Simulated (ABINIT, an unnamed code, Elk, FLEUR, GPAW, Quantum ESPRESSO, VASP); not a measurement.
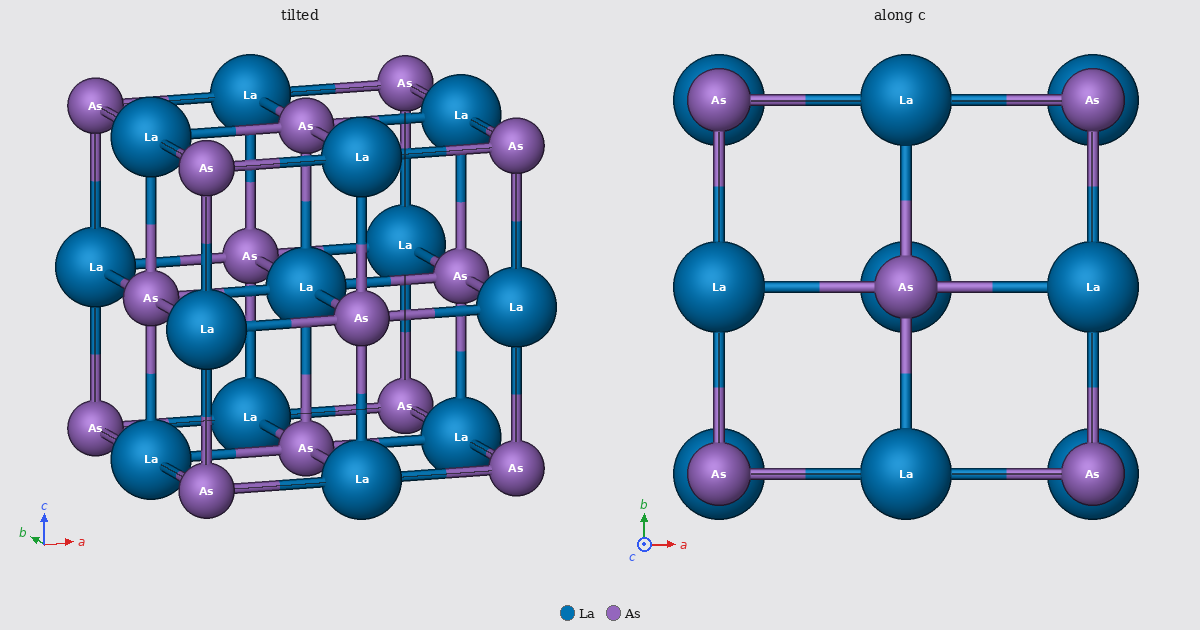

LaAs, rock salt (NaCl type), space group Fm-3m (No. 225), a = 6.151 Å, b = 6.151 Å, c = 6.151 Å, α = 90.00°, β = 90.00°, γ = 90.00° (29.09 Å³/atom). Ball-and-stick representation of a periodic structure, projected slightly off an axis and along the c axis. The lines enclose the conventional unit cell; boundary atoms appear with their images. The cell is a structure as deposited in the Crystallography Open Database.

The cell was scaled uniformly, at fixed shape and fractional positions, in seven programs or potential sets. Alike in all runs: functional PBE; k mesh 8 × 8 × 8 on the run's cell of 2 atoms; occupations fermi-dirac, width 0.05 eV; no spin polarisation; no spin-orbit coupling.

Energies from Elk (all-electron):

| volume (Å³/atom) | E − E(lowest point) (meV/atom) |
| --- | --- |
| 27.345 | 44.61 |
| 27.927 | 24.65 |
| 28.508 | 10.91 |
| 29.090 | 2.87 |
| 29.672 | 0.00 |
| 30.254 | 1.80 |
| 30.836 | 7.84 |

Fit a third-order Birch-Murnaghan equation of state to these points.

V0 = 29.73 Å³/atom (a0 = 6.196 Å), B0 = 65.2 GPa and B0′ = 3.9. V0 lies 2.2 % above the volume of the cell as given.

The same fit in all programs:

```tsv
program	V0 (Å³/atom)	a0 (Å)	B0 (GPa)	B0′
Elk (all-electron)	29.73	6.196	65.2	3.9
Quantum ESPRESSO (SSSP 1.3 efficiency)	29.77	6.199	65.2	4.0
GPAW (PAW data 1.2.1)	29.76	6.198	65.1	4.0
FLEUR (all-electron)	29.73	6.196	65.0	4.0
VASP (PBE potentials, release 64 La, As)	29.70	6.194	65.3	4.0
unnamed-code LAPW (all-electron)	29.73	6.196	65.0	4.0
ABINIT (JTH PAW PBE v2.0)	?	?	?	?
```

Estimate the row of ABINIT (JTH PAW PBE v2.0).

V0 = 29.77 Å³/atom, a0 = 6.199 Å, B0 = 65.1 GPa and B0′ = 3.9. The other rows span 29.70 to 29.77 Å³/atom and 65.0 to 65.3 GPa.

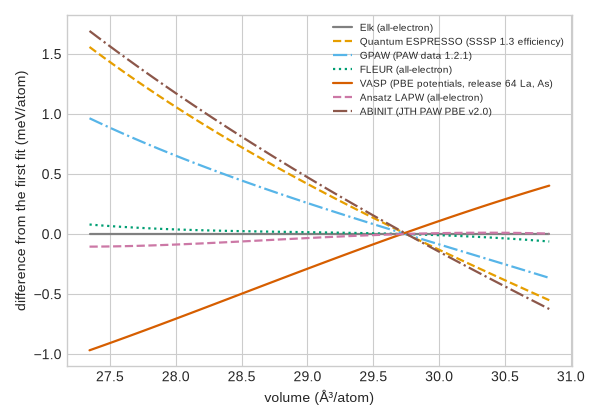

Each fitted curve, counted from its own minimum, less that of Elk (all-electron). With one functional throughout, the spread comes from potentials, basis sets and numerical settings; B0′ is uncertain by a few tenths over so narrow a range.

Notes on single rows: GPAW (PAW data 1.2.1): one-centre terms of the f shell are cut off.

Wall time with 2 atoms in the input: PBE equation of state in the unnamed code, 36 s on 2 threads. The hosts were shared, and the unnamed code was a development build. Quantum ESPRESSO was version 7.5.
